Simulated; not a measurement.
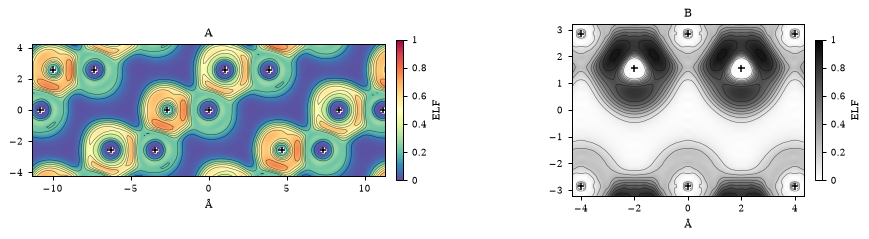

The electron localisation function of 2 systems, each on a plane through atoms (crosses mark nuclei in the plane).

Method: DFT r2SCAN, scalar-relativistic, plane waves, PAW.

System 1: InGaP$_{2}$, the (100) plane of the conventional cell. Space group P-4m2.

```
In Ga P
1.0
     4.00254    0.00000    0.00000
     0.00000    4.00254    0.00000
     0.00000    0.00000    5.71799
In Ga P
1 1 2
Direct
  0.00000 0.00000 0.50000
  0.50000 0.50000 0.00000
  0.50000 0.00000 0.77139
  0.00000 0.50000 0.22861
```

System 2: In$_{2}$SbAs, the (110) plane of the conventional cell. Space group R3m; a structure from a database of computed crystals, not necessarily the ambient phase.

```
In Sb As
1.0
     4.47986    0.00000    0.00000
    -2.23993    3.87967    0.00000
     0.00000    0.00000   21.97536
In Sb As
6 3 3
Cartesian
  2.2400 1.2932 7.2176
  0.0000 2.5865 14.5426
  0.0000 0.0000 21.8679
  0.0000 2.5865 3.7642
  0.0000 0.0000 11.0894
  2.2400 1.2932 18.4145
  0.0000 2.5865 0.9282
  0.0000 0.0000 8.2535
  2.2400 1.2932 15.5785
  2.2400 1.2932 4.5713
  0.0000 2.5865 11.8966
  0.0000 0.0000 19.2216
```

Match each panel to its system.

Panel A is system 2, In$_{2}$SbAs: the plane holds In, Sb and As. In–As (2.65 Å): the ELF peaks at about 0.75 between the atoms. Panel B is system 1, InGaP$_{2}$: the plane holds Ga and P. Ga–P (2.39 Å): the ELF peaks at about 0.90 in the valence shell of P, 0.9 Å from its nucleus, and is about 0.80 at the midpoint.

Run time: one of the runs behind this, the r2SCAN cell relaxation (4 atoms in its input), needed 2.1 min of wall time on one thread of Arm Neoverse V2, with a peak memory of 0.55 GiB. Launch command: `dft run input.yaml --threads 1 --pin off --max-ram 2560MiB --backend cpu --events-out ev --progress --plain --runs-dir out`. The host was shared, and the program was a development build.
